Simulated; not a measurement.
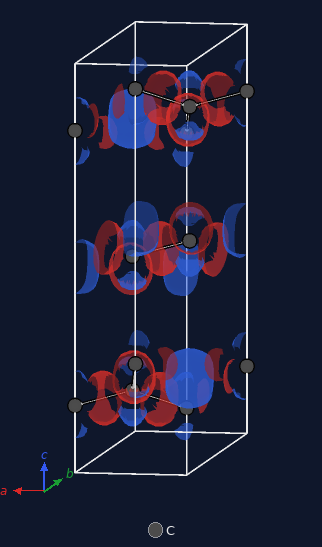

Figure 1: C. Density of the crystal less the sum of free-atom densities: red surfaces at +0.08 and blue ones at −0.08 e/Å³, in the conventional cell seen at an oblique angle (the regions close to the nuclei are left out). Cores are masked to 0.6 Å (C).

Space group R-3m; not relaxed (largest force 0.9 eV/Å); the calculation finds a residual pressure of about 4 GPa at this fixed cell.

Theory: DFT PBE, scalar-relativistic, plane waves, PAW.

In a PAW calculation such maps are meaningful between the atoms, not at the nuclei.

### Read the map: where is density gained and where lost?

C–C (1.42 Å): Δρ is +0.63 e/Å³ at the midpoint, where it peaks: charge gathers in the bond, as in covalent bonding.
- Over the whole cell, outside the masked cores, the largest gain lies in the shortest C–C contact, between the masked cores, and the largest loss, 0.13 e/Å³, lies 1.4 Å from a carbon nucleus.
- In all about 0.27 e an atom is rearranged against the free atoms.

Cost of the run: 26 s on 2 threads of Intel(R) Xeon(R) Platinum 8259CL CPU @ 2.50GHz (Skylake/Cascade Lake), on a shared host, peak memory 0.61 GiB.
